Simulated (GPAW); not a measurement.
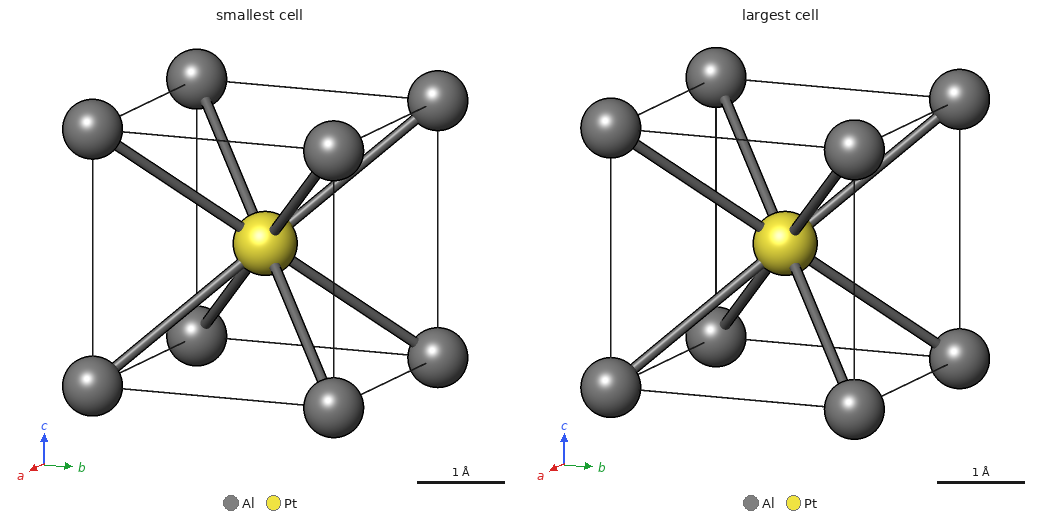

AlPt, caesium chloride (CsCl, B2) type, space group Pm-3m (No. 221), relaxed (cell and atoms, zero pressure) with five choices of dispersion term on top of PBEsol; the smallest and the largest of the relaxed conventional cells are drawn to one scale (sticks follow a distance rule). The start was a structure listed in the Materials Project. Other forms of this composition are known.

Alike in all runs: GPAW 26.7.0; functional PBEsol; potentials PAW data sets generated in the run's folder for this functional; cutoff 600 eV; k mesh 9 × 9 × 9 on the run's cell of 2 atoms; occupations fermi-dirac, width 0.05 eV; no spin polarisation; no spin-orbit coupling. All runs are metallic.

| level | volume (Å³/atom) | a (Å) |
| --- | --- | --- |
| D3(BJ)-ATM | 14.04 | 3.039 |
| D3(BJ) | 13.94 | 3.032 |
| D4 | 14.13 | 3.046 |
| D3 | 14.00 | 3.036 |
| none | ? | ? |

> What does none give?

Volume 14.36 Å³/atom; a 3.062 Å. That is the largest volume of all.

> Order the levels by the relaxed volume, smallest first.

D3(BJ) (13.94 Å³/atom), D3 (14.00 Å³/atom), D3(BJ)-ATM (14.04 Å³/atom), D4 (14.13 Å³/atom), none (14.36 Å³/atom). Rows within a few tenths of a per cent can't be told apart.

Caveat: the grids may change between steps; pairwise dispersion terms can overbind metals strongly; spin-orbit coupling is left out, which matters for Pt, if less for volumes and forces than for levels.

Timing: 5 timed runs behind this (inputs of 2 atoms) took 23 to 30 s of wall time each (median 29 s), on one thread of Intel Xeon 6975P-C (Granite Rapids). Of these: PBEsol cell relaxation, 23 s; PBEsol+D3 cell relaxation, 29 s; PBEsol+D3(BJ) cell relaxation, 29 s; PBEsol+D4 cell relaxation, 30 s. The times give a sense of scale, and aren't a controlled comparison. The hosts were shared with other jobs, which can slow a run.
